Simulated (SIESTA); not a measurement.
## A series of single points on SrO

System: SrO (Fm-3m, 2 atoms in the cell).
Method: Kohn-Sham DFT of a periodic cell, PBEsol, PseudoDojo 0.4 standard, converted to PSML, no spin polarisation (SIESTA 5.4.2).

The 7 runs differ only in the geometry, by an even scaling of the cell at fixed fractional positions. The structure derives from an entry of the Crystallography Open Database.

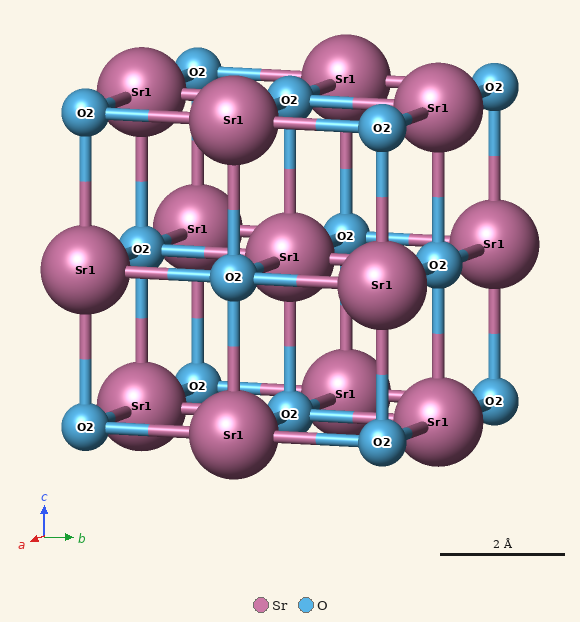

Figure 1. The structure of run 4 (ball-and-stick view of the cell 4 times as large as that of the calculation, set on its symmetry axes, seen slightly off an axis; atoms are numbered from 1 in the order of the input). An atom can appear more than once, as a periodic image.

## Input of run 4
```
SystemName                      SrO
SystemLabel                     SrO
NumberOfSpecies                 2
NumberOfAtoms                   2
%block ChemicalSpeciesLabel
  1  38 Sr
  2   8 O
%endblock ChemicalSpeciesLabel

LatticeConstant                 1.0 Ang
%block LatticeVectors
     0.0000000000     2.5663000000     2.5663000000
     2.5663000000     0.0000000000     2.5663000000
     2.5663000000     2.5663000000     0.0000000000
%endblock LatticeVectors
AtomicCoordinatesFormat         Fractional
%block AtomicCoordinatesAndAtomicSpecies
     0.5000000000     0.5000000000     0.5000000000  1  Sr
     0.0000000000     0.0000000000     0.0000000000  2  O
%endblock AtomicCoordinatesAndAtomicSpecies

%block kgrid.MonkhorstPack
    9   0   0  0.0
    0   9   0  0.0
    0   0   9  0.0
%endblock kgrid.MonkhorstPack
XC.Functional                   GGA
XC.Authors                      PBEsol
PAO.BasisSize                   DZP
PAO.EnergyShift                 0.003 Ry
Mesh.Cutoff                     800 Ry
OccupationFunction              FD
ElectronicTemperature           0.05 eV
MaxSCFIterations                120
SCF.MustConverge                false
SCF.Mixer.Method                Pulay
SCF.Mixer.Weight                0.25
SCF.Mixer.History               8
SCF.DM.Tolerance                5.0e-05
SCF.H.Tolerance                 1.0e-03 eV
WriteForces                     true
Charge.Mulliken                 end
%block PAO.Basis
  Sr 5
  n=4 0 2
    3.897 0.000
  n=5 0 2
    9.500 0.000
  n=4 1 2
    4.631 0.000
  n=5 1 1
    9.500
  n=4 2 1
    7.000
%endblock PAO.Basis
```

Command:
```bash
siesta < SrO.fdf > SrO.out 2>&1
```

Run 2 differs from it as follows:
```diff
-     0.0000000000     2.5663000000     2.5663000000
-     2.5663000000     0.0000000000     2.5663000000
-     2.5663000000     2.5663000000     0.0000000000
+     0.0000000000     2.5316160185     2.5316160185
+     2.5316160185     0.0000000000     2.5316160185
+     2.5316160185     2.5316160185     0.0000000000
```

## Results, with one run withheld

| run | volume per atom (Å³) | free energy per atom, from the lowest run given (meV) | pressure (GPa) | gap on the mesh (eV) |
| --- | --- | --- | --- | --- |
| 1 | 15.887 | 21.22 | 7.09 | 3.15 |
| 2 | 16.225 | ? | ? | ? |
| 3 | 16.563 | 2.22 | 2.10 | 3.19 |
| 4 | 16.901 | 0.00 | 0.04 | 3.20 |
| 5 | 17.239 | 1.95 | −1.88 | 3.21 |
| 6 | 17.577 | 7.81 | −3.61 | 3.22 |
| 7 | 17.915 | 17.05 | −5.10 | 3.23 |

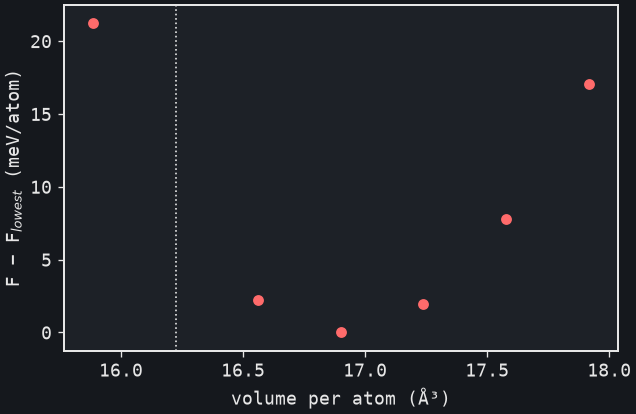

Figure 2. Free energy per atom of the runs given; the dotted line marks run 2.

What should run 2 give?

A cubic polynomial in V^(−2/3) (the Birch–Murnaghan form), fitted to the 6 runs given, misses them by at most 0.03 meV per atom. With x = V^(−2/3) − 0.15130 Å⁻², it reads F = 0.12391 − 532.74 x + 5.1476e+05 x² + 81580 x³ (meV per atom). At run 2 it gives 9.13 meV per atom, and the run itself gives 9.09. The slope of the fit gives a pressure −dF/dV of 4.46 GPa there, and the run prints 4.46 GPa. The fit has its minimum at 16.905 Å³ per atom, where V d²F/dV² gives 100 GPa: the bulk modulus at this level, since symmetry fixes the shape and the positions. The gap on the mesh goes, without turning, from 3.15 eV in run 1 to 3.23 eV in run 7; run 2 has 3.17 eV. These are gaps of this functional on this mesh, which can miss the band edges; they aren't the measured gap.

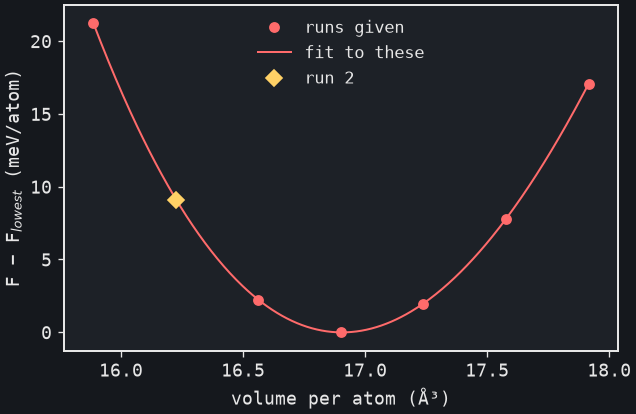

Figure 3. The fit and the withheld run.

## Some lines of the output (run 2)
```
[...]
outcell: Cell volume (Ang**3)        :     32.4507
stepf: Fermi-Dirac step function
siesta: Etot    =     -1378.990152
siesta: FreeEng =     -1378.990152
        iscf     Eharris(eV)        E_KS(eV)     FreeEng(eV)     dDmax    Ef(eV) dHmax(eV)
siesta: E_KS(eV) =            -1382.3254
siesta: E_KS - E_eggbox =     -1382.3254
siesta: Etot    =     -1382.325380
siesta: FreeEng =     -1382.325380
siesta:         Fermi =      -8.243404
siesta: Cell volume =         32.450657 Ang**3
    Orbital volume contribution        =           2.304087 eV
```

Notes: Points of doubt noted for this run: mulliken charges of long orbitals. With a small basis of atomic orbitals these values can differ much from converged plane-wave results.

Cost: 7 timed runs behind this (PBEsol single point; inputs of 2 atoms) needed 41 to 48 s of wall time each (median 44 s), on one thread of Arm Neoverse V1. The hosts were shared with other jobs, which can slow a run.
